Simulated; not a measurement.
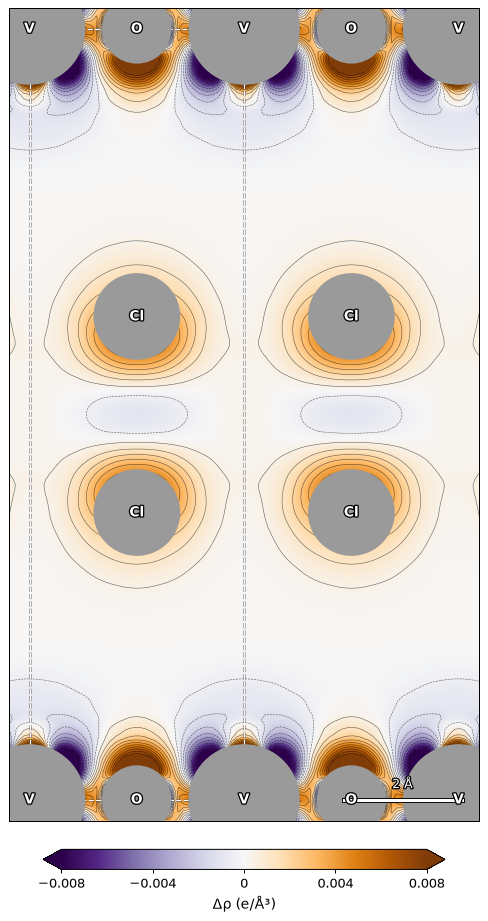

VCl₂O: difference of two self-consistent densities at the same geometry, ρ(PBE+U) − ρ(PBE), on the (100) plane of the conventional cell. Grey discs cover the cores, where the PAW densities can't be compared. Cores are masked to 0.9 Å (V), 0.7 Å (Cl) and 0.6 Å (O).

Space group Immm; spin-polarised. Effective Hubbard U: 3.2 eV on V d. The cell comes from a database of computed structures, not from a measurement.

Both runs: unnamed code, scalar-relativistic, plane waves and PAW, same cutoff, k-points and PAW files (made with PBE).

### What differs between the two levels of theory?

Against PBE, and outside the masked cores, the largest gain lies at the edge of the masked core of O, and the largest loss lies at the edge of the masked core of V.
- Bader charges are V +1.93, Cl −0.49 and O −0.94 e with PBE and V +2.01, Cl −0.52 and O −0.98 e with PBE+U.
- At this volume the pressure is −2 GPa with PBE and −1 GPa with PBE+U.
- The gap on the mesh is closed with PBE and 0.98 eV with PBE+U.
- The integrated |spin density| goes from 1.3 to 1.5 μB in the cell of the calculation, and part of the map comes from this change.

Of two timed runs behind this (inputs of 4 atoms), the shorter took 54 s of wall time and the longer 70 s, on 2 threads of Arm Neoverse N1. Launch command: `dft run input.yaml --threads 2 --pin off --max-ram 4096MiB --backend cpu --events-out ev --progress --plain --runs-dir out`. The hosts were shared, and the program was a development build.
